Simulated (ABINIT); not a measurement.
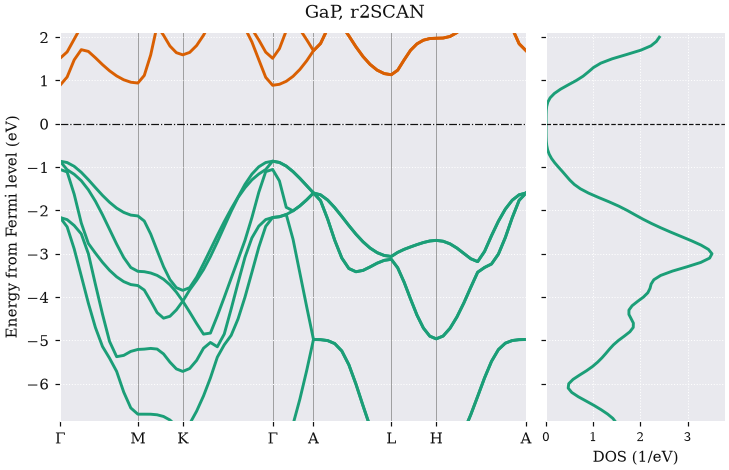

Band structure and density of states. Energies are counted from the Fermi level. The path runs straight from each named point to the next. The DOS curve is built from the levels of the k mesh with Gaussians 0.55 eV wide, which also blur the band edges; ripples of that width can come from the mesh.

System: wurtzite GaP, space group P6_3mc (No. 186), 4 atoms in the cell.

Space group P6_3mc (No. 186). a = 3.842 Å, b = 3.842 Å, c = 6.333 Å, α = 90.00°, β = 90.00°, γ = 120.00°
```
atom  site  symmetry       x       y       z
  Ga    2b       3m.  0.3333  0.6667  0.0001
   P    2b       3m.  0.3333  0.6667  0.3739
```

Level of theory: r2SCAN, JTH PAW PBE v2.0, no spin polarisation, no spin-orbit coupling, 8×8×4 k mesh, 653 eV cutoff, Fermi-Dirac smearing of 0.05 eV; code ABINIT.

> Read off the fundamental gap and say whether it is direct.

A semiconductor. The gap along this path is 1.75 eV and direct: both edges lie at Γ. At M the lowest conduction band lies only 0.05 eV higher.

> How many bands meet at the valence-band top?

Two bands meet at the valence-band top at Γ: it is doubly degenerate (spin aside). The next level lies only 0.19 eV lower.

> Where is the tallest peak of the filled states in the window?

Within the window shown, the tallest peak of the filled states lies 2.1 eV under the valence-band top, at about 3.5 states per eV and cell.

> What are the direct gaps at L, A and M?

The direct gaps are 4.20 eV at L, 3.29 eV at A and 3.07 eV at M.

The PAW data sets were made with another functional. LDA, GGA and most meta-GGA functionals understate gaps. The usual form of GaP is zincblende.

Run time: a run of the r2SCAN band structure behind this (4 atoms in its input) took 9 min of wall time on one thread of Arm Neoverse V1. Launch command: `abinit run.abi > log 2>&1`. The host was shared with other jobs.
